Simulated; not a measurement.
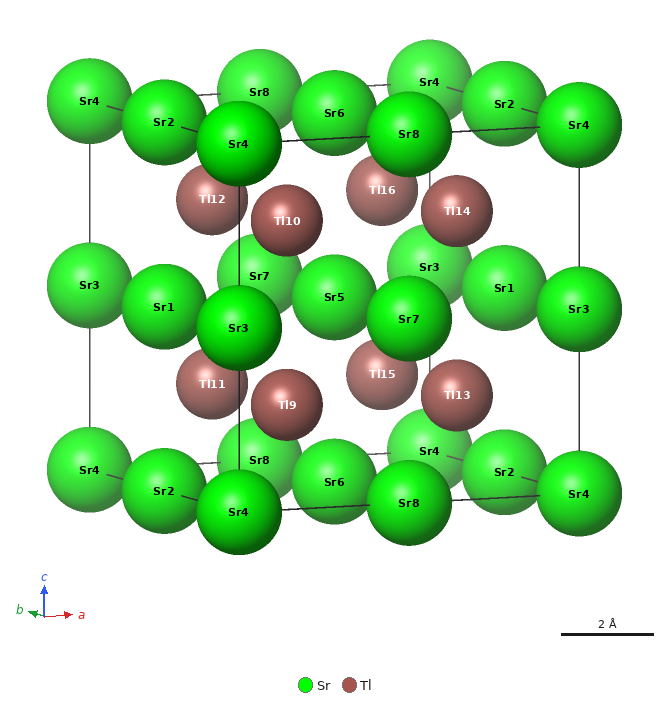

Fig. 1: The input geometry (spheres-only view of the cell of the calculation, seen slightly off an axis; atoms are numbered from 1 in the order of the input).

## Molecular dynamics of SrTl (part 1 of 3)

The run: molecular dynamics of SrTl (16 atoms in the cell). Method and program: DFT PBE, scalar-relativistic, plane waves, PAW, no spin polarisation.

The structure derives from an entry of the Crystallography Open Database. Some settings of this run were made unusual or wrong on purpose. Figures and captions count atoms from 1; the log counts them from 0 in places.

## The program's output
```
Warning: md: disabling space-group detection — thermal motion breaks the input geometry's symmetry, so no spatial operation reduces the k-mesh or symmetrises the density; time reversal is kept, so that k and −k are solved as one point where they differ and the mesh holds both, and exact exchange and, on two spinor components, a DFT+U term hold to it where the run has them: on two components no moment then forms, and a state that bears one, which a typed moment (crystal.atoms[].spin; refused beside efield: under a hybrid functional) reaches, can lie lower, under hf by electronvolts; crystal.symmetry.detect: false (a key that needs symmetry detection or time reversal refuses this as the deck is read) with time_reversal: false beside it drops time reversal too
Warning: output.stress: scf.convergence.dr2_threshold = 1e-7 eV (the SCF's general default) is looser than the 1.6e-9 eV advised for a printed stress (1e-10 eV for each atom of the cell: 16). What an SCF threshold leaves in a stress goes as its square root, and in the free energy as the threshold itself, and one threshold admits the most on a small cell: of the crystals measured, under no hybrid functional and no lock of the moments, on runs that ended without the residual-converged pass, on stresses that held no estimate of that error, the worst erred by over 100 MPa in a component at 1e-7 eV an atom and by under 5 at 1e-10. Set scf.convergence.dr2_threshold to 1.6e-9 eV or tighter. The threshold is an SCF's pass mark: one that does not reach it within its budget of iterations ends unconverged, or closes short of it on a stop that the run arms, and scf.convergence.dr2_threshold's page says what that costs each kind of run
Engine: dft, aarch64-unknown-linux-gnu
Pseudopotentials: kind: paw
Pseudopotential: Sr, paw, valence charge 10, recommended cutoff 420 eV (normal), Sr.paw
Pseudopotential: Tl, paw, valence charge 13, recommended cutoff 420 eV (normal), Tl.paw
Functional definition: PBE
  parameter kappa = 0.804
  parameter beta = 0.06672455060314922
  exchange = pbe_x(kappa = kappa, mu = beta*pi^2/3)
  correlation = pbe_c(beta = beta)
Crystal: 16 atoms, lattice volume = 529.630 Å³
Basis set: ecut = 420 eV, 10395 PW (Γ), exchange–correlation on 120×120×120 points (8 copies of the dense FFT grid, shifted against one another)
Bands: 111, of which v1, the nominal top of the filled ones, is band 92 counted from 1 (91 counted from 0)
Symmetry: 1 space group operations
k-points: 4 of 8 (time reversal used)
Non-local potential: Sr, projectors of the file, l = 0: 3, l = 1: 2, l = 2: 2
Non-local potential: Tl, projectors of the file, l = 0: 2, l = 1: 2, l = 2: 2, l = 3: 1
PAW form: soft (Blöchl's): semilocal exchange-correlation on the pseudo side does not see the compensation charge
PAW one-centre angular grid: Sr, 110 points (default); XC on 64 Gauss nodes
PAW one-centre angular grid: Tl, 590 points (default); XC on 64 Gauss nodes
Initial density: superposition of atomic densities (neutral atoms: chi_scale 0, normalization atom), corrected by the library's trained network
Initial wavefunctions: pseudopotential atomic-orbital guess
Functional: x = pbe(κ = 0.804, μ = 0.2195149727645171), c = pbe(β = 0.06672455060314922)
SCF iter   1: F=—  HF=-119915.167953 eV  |F-HF|=—  |Δ(HF+E_count)|=         —  Δρ=1.77e-3  dr2=4.45e-2  ethr=1.77e-3  ⟨swp⟩=10.0  Hψ=2292  notcnv=0
preconditioner: auto → Resta (q_TF=auto, 2.288 Å⁻¹)  ε∞=3.6  [insulator: Δε(μ)=1.008 eV  Ē_g=12.921 eV  σ=0.050 eV  W_gap=1.00  n_scr=92 (ndim 8)  ℏωp=20.9 eV  f_vac=0.000  D(μ)=0.00/eV (n_scr^D=0)  ε∞_Penn≈3.6]
SCF iter   2: F=—  HF=-119915.156712 eV  |F-HF|=—  |Δ(HF+E_count)|=   1.12e-2  Δρ=1.02e-3  dr2=1.25e-2  ethr=2.42e-5  ⟨swp⟩=2.2  Hψ=848  notcnv=0
SCF iter   3: F=—  HF=-119915.152091 eV  |F-HF|=—  |Δ(HF+E_count)|=   4.62e-3  Δρ=2.34e-4  dr2=4.30e-4  ethr=6.81e-6  ⟨swp⟩=2.5  Hψ=712  notcnv=0
SCF iter   4: F=—  HF=-119915.151991 eV  |F-HF|=—  |Δ(HF+E_count)|=   1.00e-4  Δρ=5.84e-5  dr2=1.45e-5  ethr=2.34e-7  ⟨swp⟩=2.8  Hψ=747  notcnv=0
SCF iter   5: F=—  HF=-119915.152713 eV  |F-HF|=—  |Δ(HF+E_count)|=   7.22e-4  Δρ=1.28e-5  dr2=5.65e-7  ethr=7.86e-9  ⟨swp⟩=2.2  Hψ=800  notcnv=0
SCF iter   6: F=—  HF=-119915.152713 eV  |F-HF|=—  |Δ(HF+E_count)|=   1.71e-7  Δρ=2.75e-6  dr2=1.60e-7  ethr=5.43e-11  ⟨swp⟩=5.5  Hψ=1673  notcnv=0
SCF iter   7: F=-119915.152713 eV  HF=-119915.152713 eV  |F-HF|=1.03e-8  |Δ(HF+E_count)|=   1.46e-8  Δρ=8.97e-7  dr2=1.39e-8  ethr=5.43e-11  ⟨swp⟩=5.0  Hψ=1312  notcnv=0
SCF 1 converged in 7 iterations: F = -119915.152713 eV  dr2 = 1.39e-8
  greatest PAW one-centre occupation: 0.987 electrons in one spin orbital (limit 2), on the Sr atom at site 6 (counted from 0), in its partial waves of l = 0
md step     0: t =     0.00 fs  T =   450.0 K  F+E_penalty+E_count = -119915.15271297 eV  E_kin = 0.872505 eV  conserved = -119914.28020797 eV  P_inst = 1.5890 GPa  (7 SCF iters)
Initial density: handed on by an earlier stage of this run
Initial wavefunctions: those handed on with the density
iter 1 solved again at ethr=1.55e-5 eV; its pass at ethr=3.10e-3 eV (dr2=2.85e-2 eV) is discarded
SCF iter   1: F=—  HF=-119915.119955 eV  |F-HF|=—  |Δ(HF+E_count)|=         —  Δρ=1.62e-3  dr2=3.06e-2  ethr=1.55e-5  ⟨swp⟩=2.5  Hψ=3267  notcnv=0
preconditioner: auto → Resta (q_TF=auto, 2.288 Å⁻¹)  ε∞=3.6  [insulator: Δε(μ)=0.958 eV  Ē_g=12.896 eV  σ=0.050 eV  W_gap=1.00  n_scr=92 (ndim 8)  ℏωp=20.9 eV  f_vac=0.000  D(μ)=0.01/eV (n_scr^D=0)  ε∞_Penn≈3.6]
SCF iter   2: F=—  HF=-119915.112897 eV  |F-HF|=—  |Δ(HF+E_count)|=   7.06e-3  Δρ=7.72e-4  dr2=4.33e-3  ethr=1.55e-5  ⟨swp⟩=3.0  Hψ=780  notcnv=0
SCF iter   3: F=—  HF=-119915.111947 eV  |F-HF|=—  |Δ(HF+E_count)|=   9.50e-4  Δρ=1.92e-4  dr2=1.60e-4  ethr=2.35e-6  ⟨swp⟩=2.0  Hψ=732  notcnv=0
SCF iter   4: F=—  HF=-119915.111986 eV  |F-HF|=—  |Δ(HF+E_count)|=   3.93e-5  Δρ=3.32e-5  dr2=7.50e-6  ethr=8.71e-8  ⟨swp⟩=2.0  Hψ=780  notcnv=0
SCF iter   5: F=—  HF=-119915.112657 eV  |F-HF|=—  |Δ(HF+E_count)|=   6.71e-4  Δρ=6.92e-6  dr2=6.79e-7  ethr=4.08e-9  ⟨swp⟩=2.2  Hψ=702  notcnv=0
SCF iter   6: F=—  HF=-119915.112657 eV  |F-HF|=—  |Δ(HF+E_count)|=   2.09e-8  Δρ=2.43e-6  dr2=1.25e-7  ethr=5.43e-11  ⟨swp⟩=5.0  Hψ=1644  notcnv=0
SCF iter   7: F=-119915.112657 eV  HF=-119915.112657 eV  |F-HF|=5.68e-10  |Δ(HF+E_count)|=   1.19e-8  Δρ=6.78e-7  dr2=3.79e-9  ethr=5.43e-11  ⟨swp⟩=5.0  Hψ=1281  notcnv=0
SCF 2 converged in 7 iterations: F = -119915.112657 eV  dr2 = 3.79e-9
  greatest PAW one-centre occupation: 0.987 electrons in one spin orbital (limit 2), on the Sr atom at site 4 (counted from 0), in its partial waves of l = 0
md step     1: t =    12.00 fs  T =   429.8 K  F+E_penalty+E_count = -119915.11265694 eV  E_kin = 0.833257 eV  conserved = -119914.27939968 eV  P_inst = 1.6047 GPa  (7 SCF iters)
[... from here on the SCF iterations and repeated set-up lines of each step are left out, up to the last step ...]
SCF 3 converged in 6 iterations: F = -119915.003867 eV  dr2 = 7.31e-8
md step     2: t =    24.00 fs  T =   374.6 K  F+E_penalty+E_count = -119915.00386671 eV  E_kin = 0.726295 eV  conserved = -119914.27757192 eV  P_inst = 1.6472 GPa  (6 SCF iters)
SCF 4 converged in 7 iterations: F = -119914.854917 eV  dr2 = 2.34e-9
md step     3: t =    36.00 fs  T =   299.0 K  F+E_penalty+E_count = -119914.85491731 eV  E_kin = 0.579702 eV  conserved = -119914.27521533 eV  P_inst = 1.7058 GPa  (7 SCF iters)
SCF 5 converged in 7 iterations: F = -119914.702857 eV  dr2 = 3.46e-9
md step     4: t =    48.00 fs  T =   221.7 K  F+E_penalty+E_count = -119914.70285652 eV  E_kin = 0.429874 eV  conserved = -119914.27298302 eV  P_inst = 1.7664 GPa  (7 SCF iters)
SCF 6 converged in 4 iterations: F = -119914.582756 eV  dr2 = 3.49e-8
md step     5: t =    60.00 fs  T =   160.5 K  F+E_penalty+E_count = -119914.58275569 eV  E_kin = 0.311232 eV  conserved = -119914.27152378 eV  P_inst = 1.8157 GPa  (4 SCF iters)
SCF 7 converged in 3 iterations: F = -119914.517554 eV  dr2 = 2.77e-8
md step     6: t =    72.00 fs  T =   127.0 K  F+E_penalty+E_count = -119914.51755394 eV  E_kin = 0.246315 eV  conserved = -119914.27123850 eV  P_inst = 1.8445 GPa  (3 SCF iters)
SCF 8 converged in 3 iterations: F = -119914.511880 eV  dr2 = 5.44e-8
md step     7: t =    84.00 fs  T =   123.7 K  F+E_penalty+E_count = -119914.51187971 eV  E_kin = 0.239782 eV  conserved = -119914.27209725 eV  P_inst = 1.8498 GPa  (3 SCF iters)
SCF 9 converged in 3 iterations: F = -119914.552490 eV  dr2 = 5.34e-8
md step     8: t =    96.00 fs  T =   143.8 K  F+E_penalty+E_count = -119914.55248966 eV  E_kin = 0.278833 eV  conserved = -119914.27365662 eV  P_inst = 1.8354 GPa  (3 SCF iters)
SCF 10 converged in 3 iterations: F = -119914.615009 eV  dr2 = 3.21e-8
md step     9: t =   108.00 fs  T =   175.2 K  F+E_penalty+E_count = -119914.61500931 eV  E_kin = 0.339723 eV  conserved = -119914.27528638 eV  P_inst = 1.8098 GPa  (3 SCF iters)
SCF 11 converged in 7 iterations: F = -119914.673644 eV  dr2 = 3.14e-9
md step    10: t =   120.00 fs  T =   204.9 K  F+E_penalty+E_count = -119914.67364406 eV  E_kin = 0.397195 eV  conserved = -119914.27644910 eV  P_inst = 1.7822 GPa  (7 SCF iters)
SCF 12 converged in 4 iterations: F = -119914.709620 eV  dr2 = 9.94e-9
md step    11: t =   132.00 fs  T =   223.2 K  F+E_penalty+E_count = -119914.70962003 eV  E_kin = 0.432742 eV  conserved = -119914.27687760 eV  P_inst = 1.7607 GPa  (4 SCF iters)
SCF 13 converged in 3 iterations: F = -119914.715524 eV  dr2 = 9.97e-8
md step    12: t =   144.00 fs  T =   226.4 K  F+E_penalty+E_count = -119914.71552381 eV  E_kin = 0.438921 eV  conserved = -119914.27660276 eV  P_inst = 1.7496 GPa  (3 SCF iters)
SCF 14 converged in 3 iterations: F = -119914.695051 eV  dr2 = 5.67e-8
md step    13: t =   156.00 fs  T =   216.2 K  F+E_penalty+E_count = -119914.69505070 eV  E_kin = 0.419189 eV  conserved = -119914.27586155 eV  P_inst = 1.7492 GPa  (3 SCF iters)
SCF 15 converged in 3 iterations: F = -119914.659500 eV  dr2 = 5.18e-8
md step    14: t =   168.00 fs  T =   198.3 K  F+E_penalty+E_count = -119914.65950027 eV  E_kin = 0.384541 eV  conserved = -119914.27495945 eV  P_inst = 1.7571 GPa  (3 SCF iters)
SCF 16 converged in 3 iterations: F = -119914.623033 eV  dr2 = 3.21e-8
md step    15: t =   180.00 fs  T =   179.9 K  F+E_penalty+E_count = -119914.62303340 eV  E_kin = 0.348871 eV  conserved = -119914.27416212 eV  P_inst = 1.7687 GPa  (3 SCF iters)
SCF 17 converged in 3 iterations: F = -119914.598361 eV  dr2 = 7.16e-8
md step    16: t =   192.00 fs  T =   167.5 K  F+E_penalty+E_count = -119914.59836072 eV  E_kin = 0.324713 eV  conserved = -119914.27364748 eV  P_inst = 1.7793 GPa  (3 SCF iters)
iter 1 solved again at ethr=3.38e-6 eV; its pass at ethr=3.10e-3 eV (dr2=6.23e-3 eV) is discarded
SCF iter   1: F=—  HF=-119914.595075 eV  |F-HF|=—  |Δ(HF+E_count)|=         —  Δρ=8.96e-4  dr2=6.83e-3  ethr=3.38e-6  ⟨swp⟩=2.2  Hψ=2987  notcnv=0
preconditioner: auto → Resta (q_TF=auto, 2.288 Å⁻¹)  ε∞=3.6  [insulator: Δε(μ)=0.870 eV  Ē_g=12.905 eV  σ=0.050 eV  W_gap=1.00  n_scr=92 (ndim 8)  ℏωp=20.9 eV  f_vac=0.000  D(μ)=0.01/eV (n_scr^D=0)  ε∞_Penn≈3.6]
SCF iter   2: F=—  HF=-119914.593443 eV  |F-HF|=—  |Δ(HF+E_count)|=   1.63e-3  Δρ=4.63e-4  dr2=1.49e-3  ethr=3.38e-6  ⟨swp⟩=2.2  Hψ=552  notcnv=0
SCF iter   3: F=—  HF=-119914.593084 eV  |F-HF|=—  |Δ(HF+E_count)|=   3.59e-4  Δρ=7.88e-5  dr2=2.66e-5  ethr=8.08e-7  ⟨swp⟩=2.0  Hψ=776  notcnv=0
SCF iter   4: F=—  HF=-119914.593725 eV  |F-HF|=—  |Δ(HF+E_count)|=   6.40e-4  Δρ=1.68e-5  dr2=3.67e-6  ethr=1.44e-8  ⟨swp⟩=2.0  Hψ=790  notcnv=0
SCF iter   5: F=—  HF=-119914.593725 eV  |F-HF|=—  |Δ(HF+E_count)|=   2.03e-7  Δρ=5.74e-6  dr2=4.32e-7  ethr=2.00e-9  ⟨swp⟩=3.0  Hψ=856  notcnv=0
SCF iter   6: F=-119914.593725 eV  HF=-119914.593725 eV  |F-HF|=2.67e-8  |Δ(HF+E_count)|=   7.79e-9  Δρ=1.95e-6  dr2=5.25e-8  ethr=5.43e-11  ⟨swp⟩=5.0  Hψ=1587  notcnv=0
SCF 18 converged in 6 iterations: F = -119914.593725 eV  dr2 = 5.25e-8
md step    17: t =   204.00 fs  T =   165.2 K  F+E_penalty+E_count = -119914.59372457 eV  E_kin = 0.320219 eV  conserved = -119914.27350560 eV  P_inst = 1.7844 GPa  (6 SCF iters)
```

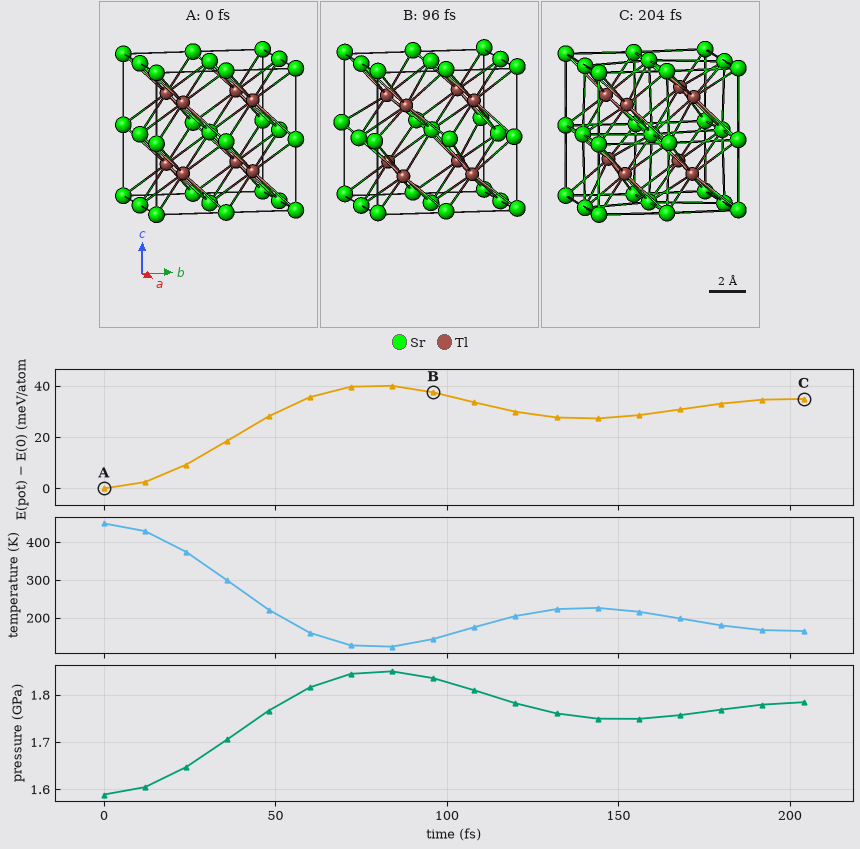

Fig. 2: Frames of the molecular dynamics (ball-and-stick, simulation cell, seen slightly off an axis) above the curves, on which the letters mark them. The trajectory kept here has 18 frames over 204 fs. The temperature starts at 450 K, ranges from 124 to 450 K and averages 195 K over the second half. The potential energy ends 34.9 meV/atom above its first value. The conserved quantity stays within 0.56 meV/atom. With the common drift removed, the root-mean-square displacement is 0.18 Å, and Tl9 has moved furthest (0.30 Å).

```
NSCF: frozen V_eff on 4 k-points
the band table was solved once a step of the walk had ended and its energy, with any forces and stress, was formed, with the checks that follow a solve (2045 applications of the Hamiltonian). They found nothing against the state; the energy, forces and stress were not computed again (output.eigenvalues in the input reference)
SCF converged after 6 iterations
Free energy (F): -119914.593725 eV
Harris-Foulkes:  -119914.593725 eV  (|F-HF|=2.67e-8)
Internal energy: -119914.593391 eV  (E = F + TS)
E sigma→0 (E₀):  -119914.593558 eV
Entropy (-TS):   -0.000333 eV (-0.021 meV/atom)
Fermi energy:    9.147663 eV
--- Per-component energies (eV) ---
  E_band       = -824.556201
  E_kinetic    = 4633.602590
  E_local      = -12945.677786  (includes V_loc(G=0)·N_el)
  E_nonlocal   = 4149.107327
  E_hartree    = 4144.232815
  E_xc         = -3230.408944
  E_vxc        = -2432.769478  (∫ρ·V_xc dr)
  E_paw        = -102876.356814  (= ΣΔE_a)
  E_vpaw       = -2517.285809  (= ΣTr[D̂ρ^β])
  E_aug_tail   = 0.000261  (compensation charges beyond the density's cutoff)
  E_ewald      = -13789.092840
  E_smearing   = -0.000333  (= −TS)
  E_closure    = 0.000000  (closes the sum)
  Σ components = -119914.593725   (vs F -119914.593725, Δ=0.00e0)
--- Forces (eV/Å), atoms counted from 1 ---
  atom   1  Sr     0.51681510    -0.04563009    -0.46706888
  atom   2  Sr    -0.13993170    -0.12200967     0.06922283
  atom   3  Sr    -0.11554891     0.40709532    -0.17244170
  atom   4  Sr    -0.19255474     0.08925147    -0.05123495
  atom   5  Sr    -0.44418657    -0.47507185    -0.49078873
  atom   6  Sr     0.03234271    -0.34003694     0.13690444
  atom   7  Sr    -0.10155713     0.55375248     0.09754654
  atom   8  Sr     0.09830876     0.35659338    -0.56435965
  atom   9  Tl    -0.19376954     0.03171113     0.51341704
  atom  10  Tl     0.19660182    -0.34853292     0.08748406
  atom  11  Tl     0.16458843    -0.02985552     0.20082704
  atom  12  Tl    -0.21045105     0.18348913     0.60793164
  atom  13  Tl     0.24961747     0.07427654     0.04734052
  atom  14  Tl     0.24898970     0.10595214    -0.32838193
  atom  15  Tl    -0.25945514    -0.51803489     0.17028529
  atom  16  Tl     0.15018958     0.07705434     0.14335109
  max |Σ_I F_I| component: 3.46e-5 eV/Å
--- Stress (GPa, compression-positive) ---
        1.788616      -0.057919      -0.141090
       -0.057919       1.809335       0.002432
       -0.141090       0.002432       1.548580
  P = ⅓ Tr σ = 1.7155 GPa (17.155 kbar)
--- Band table (eV) ---
```

Cost: the PBE dynamics run behind this (16 atoms in its input) took 3.3 min of wall time on 4 threads of Arm Neoverse N1. Command: `dft run input.yaml --threads 4 --pin off --max-ram 5120MiB --backend cpu --events-out ev --progress --plain --runs-dir out`. The host was shared, so the time is rough. The program was a development build.
